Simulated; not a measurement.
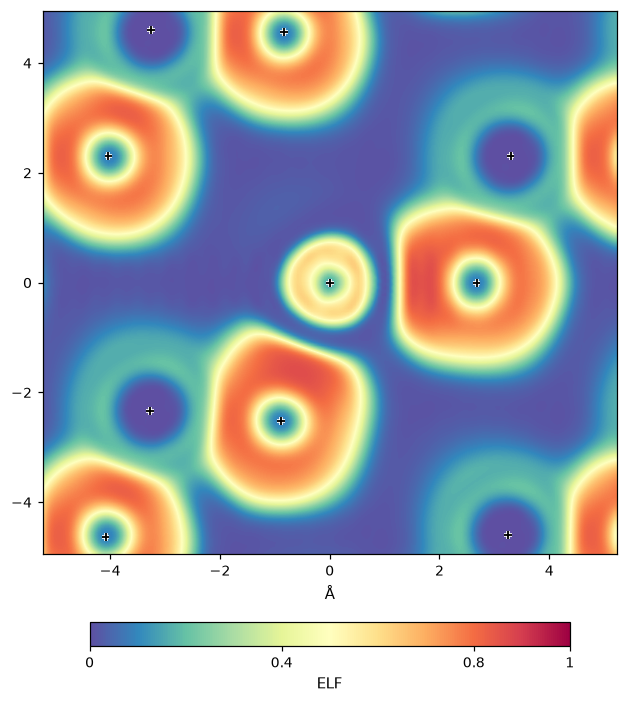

The electron localisation function on a plane through atoms (crosses mark nuclei in the plane).

Method: DFT PBEsol, scalar-relativistic, plane waves, PAW.

Candidates:
A. LaTi9O20 (cell charge −1, with a compensating background) (cell with a defect), a = 7.64 Å, b = 7.64 Å, c = 7.64 Å, α = 102.54°, β = 113.04°, γ = 113.04°. Computed without spin polarisation.
B. In2O3, a = 5.51 Å, b = 5.51 Å, c = 14.54 Å, α = 90.00°, β = 90.00°, γ = 120.00°. Space group R-3c; a structure from a database of computed crystals, not necessarily the ambient phase.
C. NaZn15Se16 (cell with a defect), a = 9.76 Å, b = 9.76 Å, c = 9.76 Å, α = 109.47°, β = 109.47°, γ = 109.47°. Spin-polarised.

Q: Which system is this?

A: Candidate C: NaZn15Se16 on the (101̄) plane of the calculation cell, which holds Na, Zn and Se. Zn–Se (2.42 Å): the ELF is about 0.60 at the midpoint. Na–Se (2.67 Å): the ELF is about 0.65 at the midpoint.

Wall times: PBEsol cell relaxation (10 atoms), 13 s; PBEsol relaxation (2 runs, 30 to 32 atoms), 27 s to 2.1 min each. They ran on 8 threads of Arm Neoverse V1. This isn't a like-for-like benchmark. The hosts were shared, so the times are rough. The program was a development build.
